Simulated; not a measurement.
Si (charge −2): single-point calculation (part 3 of 3)

Continued. System: Si (defect cell, 53 atoms in the cell, total charge −2). Method: DFT PBE, scalar-relativistic, plane waves, PAW, spin-polarised; cutoff 420 eV, 1×1×1 k-mesh, Gaussian smearing of 0.05 eV, collinear spins. The structure derives from an entry of the Crystallography Open Database.

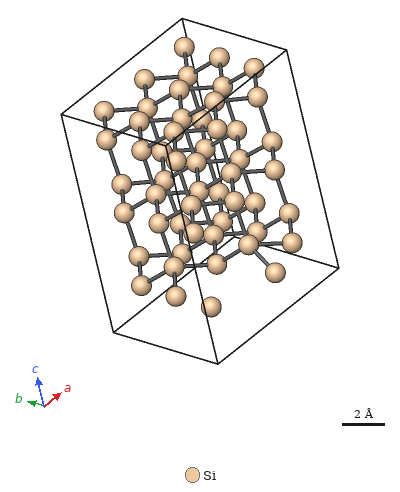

The structure as given in the input (ball-and-stick view of the cell of the calculation, seen slightly off an axis).

Output, continued
```
  k-point 0 ↓: bands = ["-5.8796", "-4.7378", "-4.5240", "-4.5238", "-4.5190", "-4.5085", "-4.5067", "-4.4585", "-4.3146", "-4.0537", "-3.9972", "-3.9947", "-3.9601", "-3.9594", "-3.4967", "-2.6838", "-2.6801", "-2.6722", "-2.6678", "-2.6250", "-2.6238", "-2.5963", "-2.5928", "-2.5534", "-2.5530", "-2.3508", "-1.6399", "-0.8104", "-0.7854", "-0.7831", "-0.7102", "-0.7030", "-0.7029", "-0.6068", "-0.6062", "-0.5448", "-0.5411", "-0.3994", "0.2345", "0.6188", "0.7207", "0.7450", "0.7454", "0.8408", "0.8411", "0.8468", "0.9359", "1.0944", "1.0961", "1.1043", "1.1060", "1.1143", "1.5862", "1.5863", "1.6127", "1.6163", "1.6166", "1.6199", "1.6689", "1.6691", "1.6998", "2.1707", "2.1712", "2.4806", "3.4670", "3.4687", "3.6419", "3.6504", "3.6513", "3.6555", "3.6679", "3.7230", "3.7234", "3.7604", "3.7833", "3.7841", "3.8617", "3.8622", "3.9181", "3.9483", "3.9686", "3.9710", "4.0168", "4.2039", "4.2284", "4.2305", "4.4602", "4.4620", "4.6527", "4.9225", "4.9265", "5.0310", "5.0329", "5.0663", "5.0805", "5.0834", "5.0852", "5.1071", "5.1097", "5.1458", "5.4331", "5.4429", "5.8095", "5.8256", "5.8274", "6.0843", "6.8289", "6.8298", "6.8511", "6.8537", "6.8697", "7.0879", "7.0993", "7.1016", "7.5175", "7.5187", "7.6408", "7.6427", "7.6611", "7.6627", "7.6634", "7.7545", "7.7549", "7.7746", "7.7751", "7.8107", "7.8560", "7.8572", "7.8613", "7.9008", "7.9412", "7.9423", "7.9784", "8.1933", "8.2436", "8.2452", "8.3583", "8.3614", "8.7737", "8.8517", "8.8686", "8.8697", "9.4706", "9.4779", "9.4821", "9.5153", "9.5430", "9.5657", "9.5675", "9.5684", "9.5687", "9.6891", "9.6898", "9.8261", "9.9772", "9.9779", "10.2879", "10.4070", "10.4136", "11.0223", "11.6406"]
--- Löwdin populations: 53 sites ---
  site symbol       q [e]    m [muB]
     0     Si      3.9896     0.0336
     1     Si      3.9901     0.0338
     2     Si      3.9896     0.0335
     3     Si      3.9906     0.0416
     4     Si      3.9899     0.0339
     5     Si      3.9900     0.0337
     6     Si      3.9899     0.0339
     7     Si      3.9941     0.0270
     8     Si      4.0204     0.0511
     9     Si      3.9661     0.0249
    10     Si      4.0206     0.0514
    11     Si      3.9661     0.0250
    12     Si      3.9659     0.0248
    13     Si      4.0011     0.0270
    14     Si      4.0205     0.0513
    15     Si      4.0011     0.0270
    16     Si      4.0008     0.0267
    17     Si      4.0322     0.0268
    18     Si      4.0292     0.0271
    19     Si      3.9940     0.0515
    20     Si      4.0295     0.0270
    21     Si      3.9948     0.0277
    22     Si      3.9952     0.0277
    23     Si      3.9940     0.0516
    24     Si      3.9951     0.0277
    25     Si      3.9938     0.0511
    26     Si      4.0133     0.0287
    27     Si      4.0125     0.0306
    28     Si      3.9748     0.0325
    29     Si      4.0124     0.0300
    30     Si      3.9970     0.0279
    31     Si      3.9969     0.0278
    32     Si      3.9748     0.0326
    33     Si      3.9968     0.0278
    34     Si      3.9749     0.0320
    35     Si      4.0320     0.0216
    36     Si      4.0041     0.0368
    37     Si      4.0044     0.0369
    38     Si      4.0041     0.0368
    39     Si      3.9865     0.0042
    40     Si      4.0042     0.0366
    41     Si      4.0043     0.0369
    42     Si      4.0041     0.0366
    43     Si      3.9967     0.0524
    44     Si      3.9551     0.0251
    45     Si      3.9921     0.0404
    46     Si      3.9558     0.0248
    47     Si      3.9921     0.0404
    48     Si      3.9923     0.0405
    49     Si      3.9922     0.0305
    50     Si      3.9558     0.0248
    51     Si      3.9924     0.0306
    52     Si      3.9920     0.0302
  spilling = 0.010478 (of n_electrons = 214.000000)
--- Bader charges: 53 sites ---
  site symbol  charge [e]  shift [e]    m [muB]
     0     Si     -0.0327     0.0004     0.0341
     1     Si     -0.0335     0.0003     0.0343
     2     Si     -0.0330     0.0005     0.0341
     3     Si     -0.0149     0.0029     0.0450
     4     Si     -0.0334     0.0005     0.0343
     5     Si     -0.0332     0.0003     0.0342
     6     Si     -0.0325     0.0003     0.0343
     7     Si     -0.0051     0.0047     0.0388
     8     Si     -0.0936     0.0005     0.0496
     9     Si     -0.0051     0.0020     0.0326
    10     Si     -0.0889     0.0000     0.0497
    11     Si     -0.0052     0.0020     0.0326
    12     Si     -0.0047     0.0021     0.0327
    13     Si     -0.0464     0.0020     0.0283
    14     Si     -0.0896     0.0001     0.0496
    15     Si     -0.0464     0.0020     0.0283
    16     Si     -0.0463     0.0020     0.0281
    17     Si     -0.0271     0.0070     0.0278
    18     Si     -0.0287     0.0062     0.0280
    19     Si      0.0262     0.0081     0.0532
    20     Si     -0.0286     0.0063     0.0279
    21     Si     -0.0353     0.0002     0.0303
    22     Si     -0.0363     0.0001     0.0302
    23     Si      0.0262     0.0081     0.0533
    24     Si     -0.0361     0.0001     0.0302
    25     Si      0.0247     0.0079     0.0528
    26     Si     -0.2061     0.0175     0.0358
    27     Si     -0.2108     0.0182     0.0374
    28     Si     -0.0701     0.0073     0.0344
    29     Si     -0.2106     0.0181     0.0369
    30     Si     -0.0389     0.0010     0.0274
    31     Si     -0.0382     0.0009     0.0273
    32     Si     -0.0706     0.0074     0.0344
    33     Si     -0.0383     0.0009     0.0273
    34     Si     -0.0724     0.0076     0.0342
    35     Si     -0.0889     0.0029     0.0437
    36     Si     -0.0046     0.0048     0.0350
    37     Si     -0.0050     0.0048     0.0350
    38     Si     -0.0047     0.0048     0.0350
    39     Si     -0.0419     0.0006     0.0173
    40     Si     -0.0049     0.0048     0.0348
    41     Si     -0.0049     0.0048     0.0350
    42     Si     -0.0048     0.0049     0.0348
    43     Si     -0.0021     0.0053     0.0549
    44     Si     -0.0068     0.0064     0.0297
    45     Si     -0.0163     0.0030     0.0379
    46     Si     -0.0054     0.0057     0.0295
    47     Si     -0.0161     0.0030     0.0379
    48     Si     -0.0175     0.0028     0.0380
    49     Si     -0.0179     0.0028     0.0377
    50     Si     -0.0061     0.0059     0.0295
    51     Si     -0.0180     0.0028     0.0377
    52     Si     -0.0186     0.0027     0.0376
  estimated error of the sums over rays = 4.6e-4 e
```

Results in brief

```csv
quantity,value
outcome,converged
electrons treated,214
free energy,−33666.3300 eV
Fermi energy,6.759 eV
gap on the k-point mesh,0.10 eV
net moment of the cell,1.89 μB
integrated absolute moment,2.00 μB
largest force (length of the vector),0.310 eV/Å
hardware,"4 threads of Arm Neoverse N1, 98 GiB of memory available, shared host"
wall time,6.3 min (CPU time 25 min)
peak memory,1.4 GiB
```

Remarks

Warnings of the run: no lower state was ruled out. The k-point mesh may be coarse for a cell of this size, so the results may not be converged.
